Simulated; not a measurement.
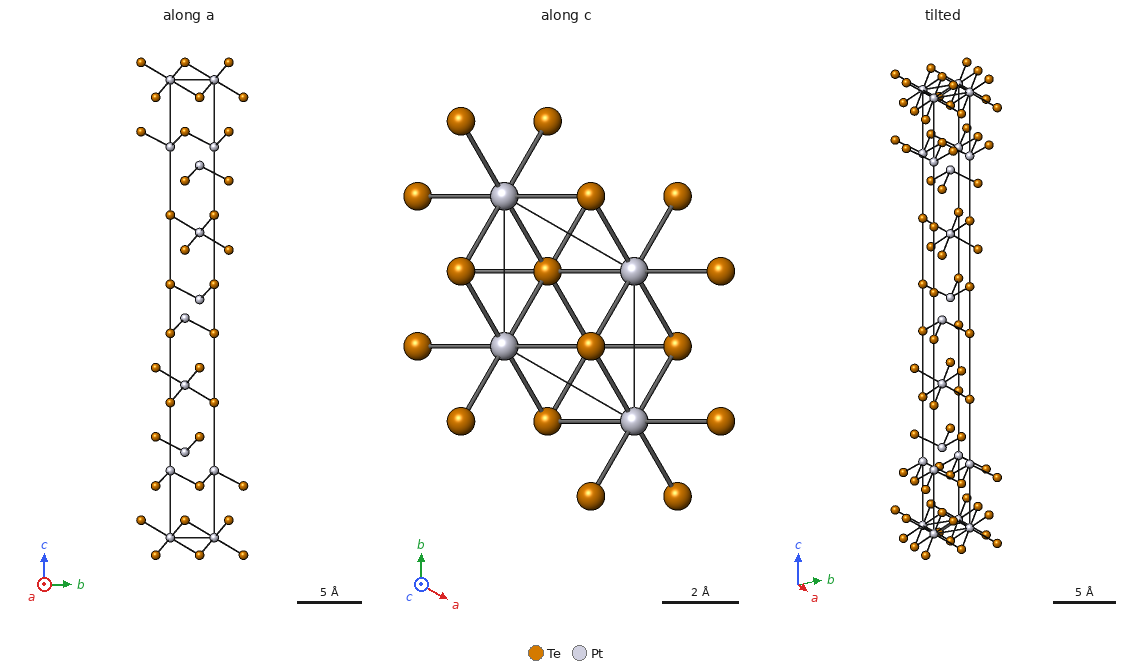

The image is a ball-and-stick drawing of a crystal, viewed along the a axis, along the c axis and slightly off an axis. The conventional unit cell is outlined; an atom on or near a face, edge or corner is repeated at each equivalent position. Some atoms of the next cells are drawn as well.

Bonds shown: Pt–Te up to 3.33 Å (cut-off distances).

The composition is Te$_{4}$Pt$_{3}$.

### Give the coordination environment of Te.

Three Pt in a trigonal pyramidal arrangement at about 2.6 to 2.7 Å.

### How far does the bonding extend?

The bonds build TePt and Te2Pt layers parallel to (001).

Starting structure: a structure as deposited in the Crystallography Open Database. Atoms and cell were optimised with DFT, r2SCAN+rVV10, plane waves, PAW.

Timing: the r2SCAN+rVV10 relaxation behind this (7 atoms in its input) took 3.7 min of wall time on 2 threads of AMD EPYC 7R13 (Zen 3), with a peak memory of 1.5 GiB. The host was shared, and the program was a development build.
